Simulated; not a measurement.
SnS

Input file:

```
crystal:
  lattice:
    - [0.0, 2.9000001, 2.9000001]
    - [2.9000001, 0.0, 2.9000001]
    - [2.9000001, 2.9000001, 0.0]
  atoms:
    - { symbol: Sn, position: [0.5, 0.5, 0.5] }
    - { symbol: S, position: [0.0, 0.0, 0.0] }
basis:
  ecutwfc: 420
kpoints:
  mp_grid: { grid: [8, 8, 8] }
hamiltonian:
  xc: pbe
scf:
  occupations: { method: gaussian, width: 0.02 }
output:
  forces: true
  stress: true
  eigenvalues: true
  write_density: true
  write_potential: true
  elf: true
  volumetric_format: npy
relax:
  adjacent_minimum: "off"
  f_tol: 0.01
  max_steps: 80
  cell: { stress_tol: 0.05 }
```

Launched as:

```sh
dft run input.yaml --threads 1 --pin off --max-ram 2560MiB --backend cpu --events-out ev --progress --plain --runs-dir out
```

Below, planes, directions and counts refer to the conventional cell (a = 5.85 Å, b = 5.85 Å, c = 5.85 Å, α = 90.00°, β = 90.00°, γ = 90.00°).

The fields are those of the relaxed geometry.

Space group Fm-3m.

All numbers below come from DFT PBE, scalar-relativistic, plane waves, PAW.

The density is the valence pseudo-density of a PAW calculation; it isn't the true density close to the nuclei.

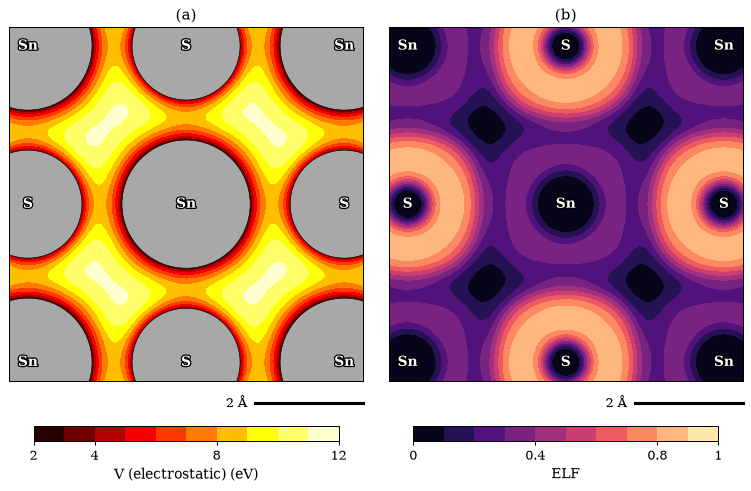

Figure 1. (a) electrostatic potential (local pseudopotential plus Hartree) felt by an electron; (b) electron localisation function on the (001) plane of the conventional cell. Grey discs cover the atomic cores in the potential map.

**What do the fields say about this system?**

- The plane passes through Sn and S nuclei.
- Sn–S (2.92 Å): the ELF peaks at about 0.85 in the valence shell of S, 0.8 Å from its nucleus, and drops to about 0.30 between the two atoms.
- Outside the cores the potential energy rises away from the atoms and is highest about 2.0 Å from the nearest atoms; its zero is arbitrary.

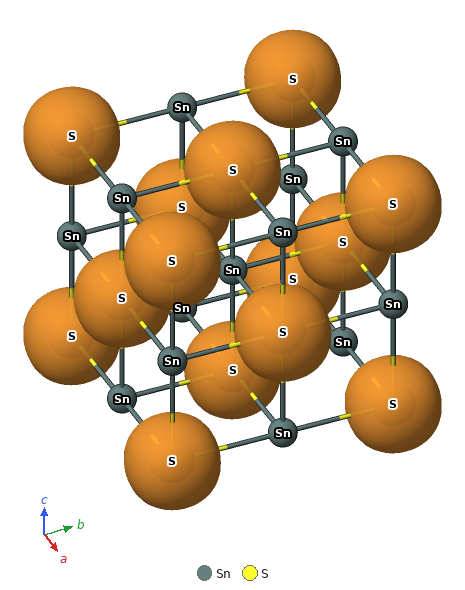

Figure 2. Isosurface of the ELF at 0.7 (orange), seen at an oblique angle. Core shells and regions of very low density are left out. Sticks mark near contacts.

**Identify the bonds, lone pairs and shells in this picture.**

The surface consists of four regions wrapped around S (the valence shell of each), counted in one cell of 8 atoms. Any copies at cell faces, edges or corners count once.

**Does the calculation make it a metal, or give it a gap?**

It is gapped, with a Kohn–Sham gap of 0.52 eV on the k-point mesh (the band edges may lie off the mesh, which would make the gap smaller).

Time and hardware: the PBE cell relaxation behind this (2 atoms in its input) needed 6.7 s on one thread of Arm Neoverse V1, with a peak memory of 0.32 GiB. The host was shared with other jobs. The program was a development build.
